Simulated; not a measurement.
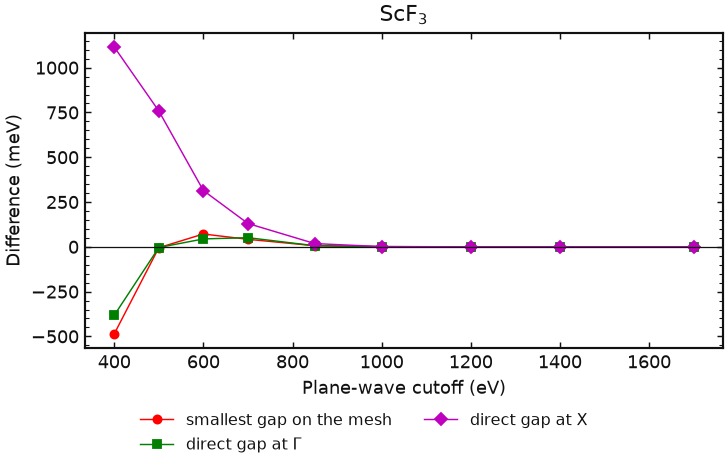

Gaps of ScF$_{3}$, space group P1 (No. 1), 4 atoms in the cell, atoms moved at random, drawn with an rms of 0.05 Å (a = 3.87 Å, b = 3.87 Å, c = 4.07 Å, α = 104.50°, β = 104.50°, γ = 106.73°) as the plane-wave cutoff is raised, all else fixed but the density cutoff, which follows it. The plot shows differences from the last run. In reduced coordinates of the cell that was run, X is (0.5, −0.5, 0). Method: LDA, Sc d U = 3.5 eV, PseudoDojo standard (LDA files), no spin polarisation, no spin-orbit coupling, 6×6×5 k mesh, Fermi-Dirac smearing of 0.05 eV.

Question: How well are these gaps converged with the plane-wave cutoff?

Answer: The smallest gap on the mesh starts −486 meV from the last run and stays within 10 meV of it from 850 eV on. The direct gap at Γ starts −382 meV from the last run and stays within 10 meV of it from 850 eV on. The direct gap at X starts +1115 meV from the last run and stays within 10 meV of it from 1000 eV on. The approach isn't monotonic for the smallest gap on the mesh and direct gap at Γ.

| plane-wave cutoff | smallest gap on the mesh (eV) | direct gap at Γ (eV) | direct gap at X (eV) |
| --- | --- | --- | --- |
| 400 eV | 5.127 | 5.451 | 7.464 |
| 500 eV | 5.608 | 5.829 | 7.107 |
| 600 eV | 5.684 | 5.877 | 6.663 |
| 700 eV | 5.655 | 5.884 | 6.479 |
| 850 eV | 5.619 | 5.839 | 6.367 |
| 1000 eV | 5.614 | 5.834 | 6.350 |
| 1200 eV | 5.613 | 5.833 | 6.349 |
| 1400 eV | 5.613 | 5.833 | 6.349 |
| 1700 eV | 5.613 | 5.833 | 6.349 |

The cell comes from a database of computed structures, and whether it is the stable form of this composition wasn't checked.

Cost: 9 timed runs behind this took 2.7 to 19 s of wall time each (median 6.4 s), on 2 threads of Intel Xeon 6975P-C (Granite Rapids). Launch command: `dft run input.yaml --threads 2 --pin off --max-ram 5632MiB --backend cpu --events-out ev --progress --plain --runs-dir out`. The hosts were shared, so the times are rough. The program was a development build.
